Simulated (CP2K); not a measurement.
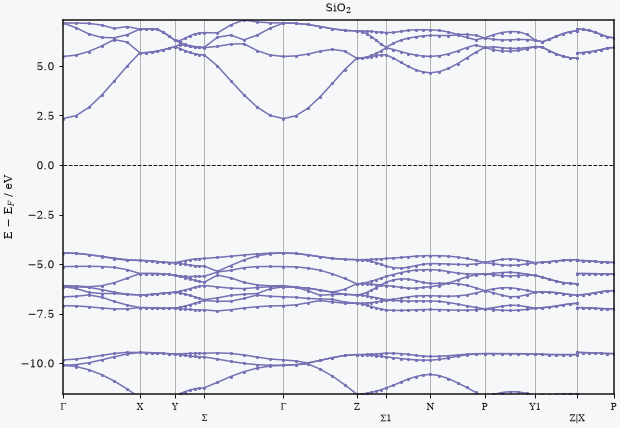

Band structure. Energies are counted from the Fermi level. The path has few k points, so lines between them are rough.

### Which Bravais lattice do the labels of the path belong to?

A body-centred tetragonal lattice: the path Γ–X–Y–Σ–Γ–Z–Σ1–N–P–Y1–Z|X–P runs through the special points of its Brillouin zone.

System: SiO₂, space group I-42d, 6 atoms in the primitive cell.

```
Si O
1.0
     5.06339    0.00000    0.00000
     0.21527    5.05881    0.00000
    -2.63933   -2.52940    3.50342
Si O
2 4
Direct
  0.75000 0.25000 0.50000
  0.00000 0.00000 0.00000
  0.87500 0.02821 0.65321
  0.77821 0.12500 0.15321
  0.97179 0.62500 0.84679
  0.37500 0.22179 0.34679
```

Method: TB-mBJ, POTENTIAL_UZH Si GTH-PBE-q4, O GTH-PBE-q6; TZVP-MOLOPT-PBE-GTH basis, no spin polarisation, no spin-orbit coupling, 8×8×8 k mesh (CP2K 2026.2).

### Read off the fundamental gap and say whether it is direct.

The bands leave a gap. The gap along this path is 6.78 eV and direct: both edges lie at Γ.

### How many bands meet at the valence-band top?

Two bands meet at the valence-band top at Γ: it is doubly degenerate (spin aside).

### How much do the top valence band and the lowest conduction band disperse along the path?

The top valence band spans 0.5 eV and the lowest conduction band 3.6 eV.

### What are the direct gaps at X, Σ and Z?

The direct gaps are 10.48 eV at X, 10.28 eV at Σ and 10.17 eV at Z.

This is a model potential without an energy functional, so only levels have meaning. The potentials were made for another functional. The basis of atomic orbitals isn't converged, which shifts gaps and empty levels. With pseudopotentials the parameter c of TB-mBJ lacks the core density, which can leave the gap too small. The usual form of SiO2 is α-quartz. In reduced coordinates of the cell that was run, X is (0, 0, 0.5), Y is (−0.23, 0.23, 0.5), Σ is (−0.365, 0.365, 0.365), Z is (0.5, 0.5, −0.5), Σ1 is (0.365, 0.635, −0.365), N is (0, 0.5, 0), P is (0.25, 0.25, 0.25) and Y1 is (0.5, 0.5, −0.23).

The TB-mBJ band structure behind this (6 atoms in its input) took 55 s (wall time) on 4 MPI ranks of Arm Neoverse V2. The command was `OMP_NUM_THREADS=1 mpirun -n 4 cp2k.psmp -i sio2_bands.inp -o sio2_bands.out`. The host was shared, so the time is rough.
